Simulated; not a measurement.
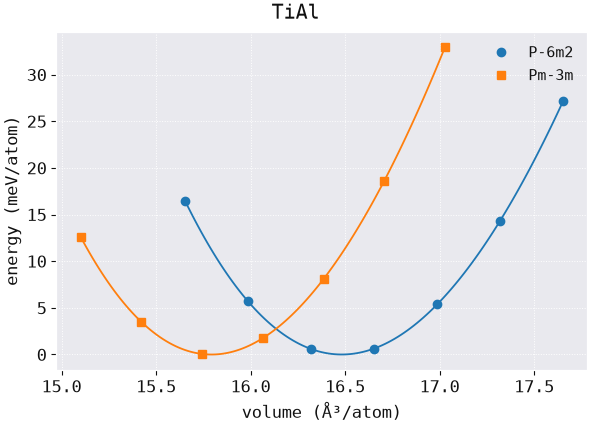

**Figure.** Energy against volume, with one curve for each structure, for TiAl. Each energy curve has its own zero, so the curves don't rank the structures.

Settings that differ: P-6m2: k mesh 6×6×4; Pm-3m: k mesh 6×6×6.

The fitted equilibrium volumes, smallest first, are Pm-3m 15.793, P-6m2 16.482 Å³/atom. The fitted bulk moduli, smallest first, are P-6m2 116.7, Pm-3m 123.8 GPa.

Method: plane-wave DFT, no spin polarisation; energies at scaled volumes of the given cell, shape and fractions fixed, counted from the fit's minimum, third-order Birch-Murnaghan fit. Level: HSE06.

- occupations: Fermi–Dirac
- smearing width: 0.05 eV
- potentials: built-in PAW
- wave cutoff: 420 eV
- density cutoff: 1680 eV

Keep in mind: coarse k mesh (P-6m2); the atomic fractions, and in a volume scan the shape, are frozen while scaling, which makes layered, chain and framework solids too stiff.

Time and hardware: of two timed runs behind this (HSE06 equation of state; inputs of 2 atoms), the shorter took 70 s of wall time and the longer 2.5 min, on 2 threads of AMD EPYC 7R13 (Zen 3). The hosts were shared with other jobs. The program was a development build.
